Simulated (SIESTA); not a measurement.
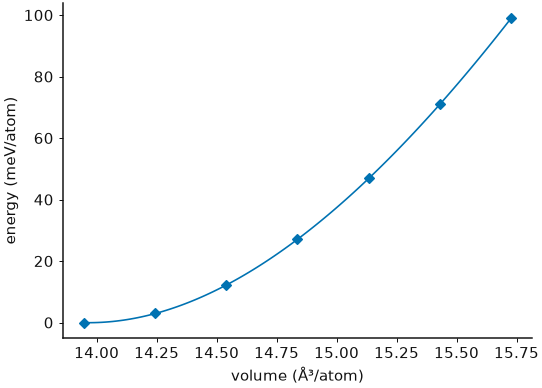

The plot gives the computed energy against volume.

How it was computed, with SIESTA 5.4.2: DFT in numerical atomic orbitals with pseudopotentials, collinear spins; energies at scaled volumes of the given cell, shape and fractions fixed, counted from the fit's minimum, third-order Birch-Murnaghan fit. Level: LDA, collinear spin.

### For which of these solids was it computed?
A. Fe, P6_3/mmc (No. 194)
B. MnPd, P4/mmm (No. 123)
C. NiO₂, P-3m1 (No. 164)

B, MnPd: energy from 0.01 meV/atom to 98.96 meV/atom, V0 13.97 Å³/atom, B0 181 GPa. The others give: NiO₂, energy from 0.02 meV/atom to 65.65 meV/atom, V0 10 Å³/atom, B0 225 GPa; Fe, energy from 0.70 meV/atom to 46.56 meV/atom, V0 9.578 Å³/atom, B0 353 GPa.

For Fe, limits of the calculation: coarse k mesh; mulliken charges of long orbitals; short basis over semicore shells; the atomic fractions, and in a volume scan the shape, are frozen while scaling, which makes layered, chain and framework solids too stiff.

For MnPd, limits of the calculation: the fit and the printed pressures may not fully agree, or the minimum may lie near the end of the range; mulliken charges of long orbitals; short basis over semicore shells; the atomic fractions, and in a volume scan the shape, are frozen while scaling, which makes layered, chain and framework solids too stiff.

For NiO₂, limits of the calculation: mulliken charges of long orbitals; short basis over semicore shells; the atomic fractions, and in a volume scan the shape, are frozen while scaling, which makes layered, chain and framework solids too stiff.

Run times: 3 timed runs behind this (LDA equation of state; inputs of 2 to 3 atoms) needed 6.1 to 22 min of wall time each, on one thread of Arm Neoverse V1 or Arm Neoverse V2. The hosts were shared with other jobs.
